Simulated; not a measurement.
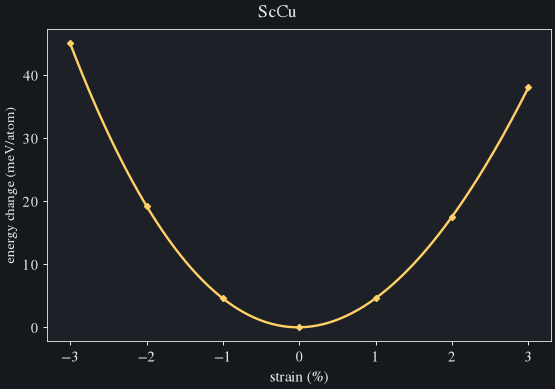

The figure shows the energy change against strain for ScCu, space group Pm-3m (No. 221).

Structure:
```xyz
2
Lattice="3.2094 0.0000 0.0000 0.0000 3.2094 0.0000 0.0000 0.0000 3.2094" Properties=species:S:1:pos:R:3 pbc="T T T"
Sc    1.6047    1.6047    1.6047
Cu    0.0000    0.0000    0.0000
```

Method: energy, stress and cell of a relaxed crystal along a series of strains, atoms and what the cell freedom names relaxed within the symmetry; stress is positive in compression; plane waves with PAW datasets, Γ-centred k mesh; energies extrapolated to zero smearing. Level: PBEsol, no spin polarisation.

wave cutoff 420 eV; k mesh 16×16×16; occupations Gaussian; smearing width 0.1 eV; strain kind isotropic; cell freedom cell held, all vectors scaled.

From this curve and the settings, what does the calculation give for the stress xx at the same points?

The stress xx falls from 10.87 GPa at strain −3 % to −7.28 GPa at 3 %, and changes sign near 0 %.

```tsv
strain (%)	stress xx (GPa)
-3	10.87
-2	6.75
-1	3.13
0	-0.03
1	-2.80
2	-5.20
3	-7.28
```

Cost: 7 timed runs behind this (PBEsol single point; inputs of 2 atoms) needed 5.1 to 7.5 s of wall time each (median 5.3 s), on one thread of Arm Neoverse V1. Launch command: `dft run input.yaml --threads 1 --pin off --max-ram 2560MiB --backend cpu --events-out ev --progress --plain --runs-dir out`. The hosts were shared, and the program was a development build.
